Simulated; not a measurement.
Ni (slab)

```xyz
4
Lattice="2.4488 0.0000 0.0000 -1.2244 2.1207 0.0000 0.0000 0.0000 22.9984" Properties=species:S:1:pos:R:3 pbc="T T T"
Ni    1.2244    0.7069    8.5000
Ni    0.0000    1.4138   10.4994
Ni    0.0000    0.0000   12.4876
Ni    1.2244    0.7069   14.4609
```

Spin-polarised.

All numbers below come from DFT PBEsol, scalar-relativistic, plane waves, PAW.

Core electrons are frozen (PAW), and the valence fields are smoothed inside the atomic spheres.

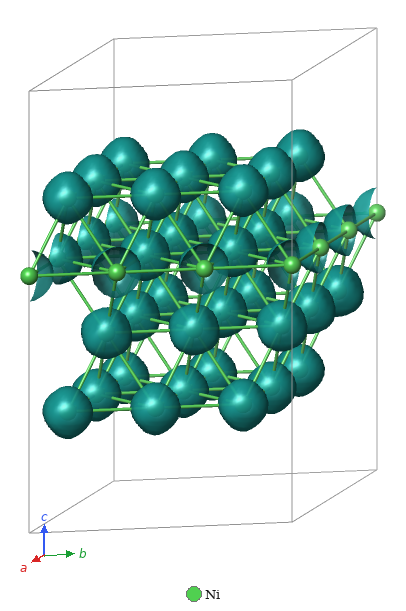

Figure 1. Isosurface of the spin density (up minus down) at +0.1 e/Å³ (teal), seen slightly off an axis. Sticks mark near contacts.

Question: Where is the spin, and how is it ordered?

Answer: The largest spin moments sit on Ni: +0.7 μB (×4) in one cell of 4 atoms: parallel main moments (a ferromagnetic arrangement) in this solution. The cell of the calculation (4 atoms) carries 2.6 μB of net spin moment.

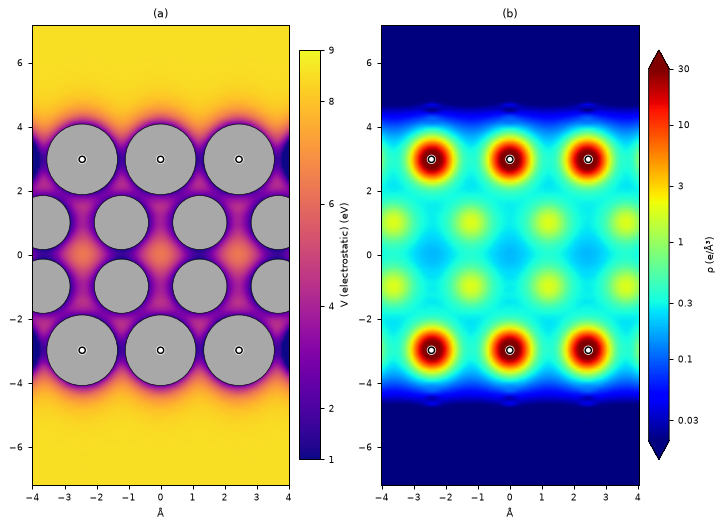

Figure 2. (a) electrostatic potential energy of an electron; (b) valence electron density on the (010) plane of the calculation cell, a cut from vacuum to vacuum. Circles mark the nuclei in the plane (Ni). Grey discs cover the atomic cores in the potential map.

Question: What do the fields say about this system?

Answer: The section cuts through Ni sites.
Atoms just off the plane (Ni, 0.7 Å away) can leave unmarked features too.
Ni–Ni (2.45 Å): the density is about 0.36 e/Å³ at the midpoint.
The density dies away to nearly zero in the vacuum.
Outside the cores the potential energy rises away from the atoms and is highest in the vacuum; its zero is arbitrary.

Question: Does the calculation make it a metal, or give it a gap?

Answer: It is gapless in this calculation (a metal or semimetal).

Run time: a run of the PBEsol relaxation behind this (4 atoms in its input) took 22 s (wall time) on 2 threads of Intel Xeon 6975P-C (Granite Rapids), with a peak memory of 0.53 GiB. Launch command: `dft run input.yaml --threads 2 --pin off --max-ram 5120MiB --backend cpu --events-out ev --progress --plain --runs-dir out`. The host was shared with other jobs. The program was a development build.
